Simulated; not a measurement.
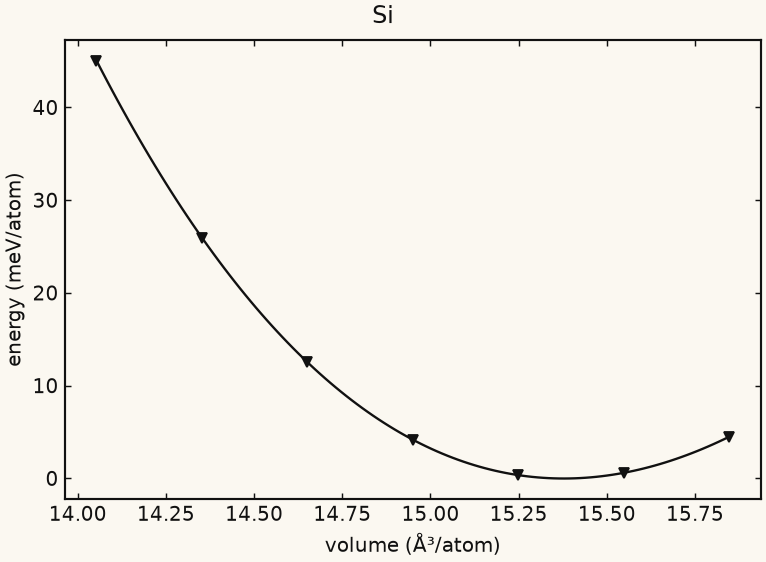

The figure shows the energy against volume for Si, space group I4_1/amd (No. 141).

Structure:
```xyz
2
Lattice="-2.3714 2.3714 1.3293 2.3714 -2.3714 1.3293 2.3714 2.3714 -1.3293" Properties=species:S:1:pos:R:3 pbc="T T T"
Si    0.0000    0.0000    1.3293
Si    2.3714    0.0000    0.6646
```

How it was computed, with an electronic-structure code: all-electron LAPW DFT, no spin polarisation; energies at scaled volumes of the given cell, shape and fractions fixed, counted from the fit's minimum, third-order Birch-Murnaghan fit. Level: PBE.

k mesh 11×11×11; occupations Fermi–Dirac; smearing width 0.05 eV; potentials all electron LAPW, scalar relativistic; program settings basis error eV/atom 0.0005.

From this curve and the settings, what does the calculation give for the pressure at the same points?

The pressure falls from 11.85 GPa at volume 14.053 Å³/atom to −2.98 GPa at 15.847 Å³/atom, and changes sign near 15.38 Å³/atom.

```
volume (Å³/atom)  pressure (GPa)
          14.053           11.85
          14.352            8.66
          14.651            5.79
          14.950            3.22
          15.249            0.91
          15.548           -1.14
          15.847           -2.98
```

Limits of the calculation: the atomic fractions, and in a volume scan the shape, are frozen while scaling, which makes layered, chain and framework solids too stiff.

Timing: the PBE equation of state behind this (2 atoms in its input) took 55 s of wall time on one thread of AMD EPYC 7R13 (Zen 3). The host was shared with other jobs. The program was a development build.
